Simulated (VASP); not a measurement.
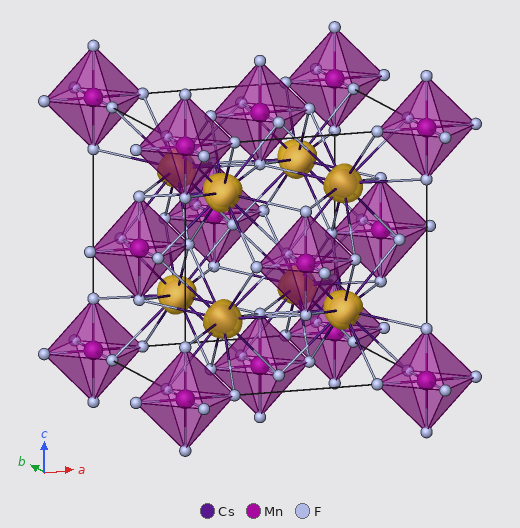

Bond-valence mismatch map for Cs+ in Cs2MnF6 in space group Fm-3m: the yellow surface encloses the points where |V − 1| < 0.6 v.u. (1×1×1 cells, view slightly off an axis). Pale faces close the region where the drawn box cuts it.

At each point the valence sum V of a Cs+ ion is computed from the anions within 5 Å (s = exp((R0 − d)/b), R0 fitted to published crystal structures with b = 0.37 Å; R0: Cs+–F 2.283 Å). Points too close to the other cations are excluded (3.0 Å from Mn). The other Cs+ ions are ignored. This is an empirical screen for pathways, not an energy calculation.

Source of the atomic positions: a cell listed in the Materials Project, as set up for an electronic-structure calculation.

```
Cs Mn F
1.0
     8.90830    0.00000    0.00000
     0.00000    8.90830    0.00000
     0.00000    0.00000    8.90830
Cs Mn F
8 4 24
Direct
  0.25000 0.25000 0.75000
  0.25000 0.75000 0.75000
  0.25000 0.75000 0.25000
  0.25000 0.25000 0.25000
  0.75000 0.25000 0.25000
  0.75000 0.75000 0.25000
  0.75000 0.75000 0.75000
  0.75000 0.25000 0.75000
  0.00000 0.00000 0.00000
  0.00000 0.50000 0.50000
  0.50000 0.00000 0.50000
  0.50000 0.50000 0.00000
  0.20405 0.00000 0.00000
  0.79595 0.00000 0.00000
  0.50000 0.70405 0.00000
  0.00000 0.00000 0.79595
  0.50000 0.00000 0.70405
  0.50000 0.29595 0.00000
  0.20405 0.50000 0.50000
  0.79595 0.50000 0.50000
  0.50000 0.20405 0.50000
  0.00000 0.50000 0.29595
  0.50000 0.50000 0.20405
  0.50000 0.79595 0.50000
  0.70405 0.00000 0.50000
  0.29595 0.00000 0.50000
  0.00000 0.70405 0.50000
  0.50000 0.00000 0.29595
  0.00000 0.00000 0.20405
  0.00000 0.29595 0.50000
  0.70405 0.50000 0.00000
  0.29595 0.50000 0.00000
  0.00000 0.20405 0.00000
  0.50000 0.50000 0.79595
  0.00000 0.50000 0.70405
  0.00000 0.79595 0.00000
```

How are the low-mismatch regions connected (counting the regions that come within 0.6 Å of a Cs site)?

Answer. No path at this level: the regions are isolated pockets that do not connect across cells.

At which mismatch do paths open?

Answer. No path opens below 0.7 v.u. These are grid estimates, good to about 0.1 v.u.

What is the valence sum at the Cs sites themselves?

Answer. 1.07 v.u., against the formal 1.

Time and hardware: the PBE single point behind this (9 atoms in its input) took 4.8 min of wall time on one MPI rank of Intel Xeon Platinum 8259CL (Skylake/Cascade Lake). Launch command: `mpirun -np 1 vasp_std > vasp.out`. The host was shared, so the time is rough.
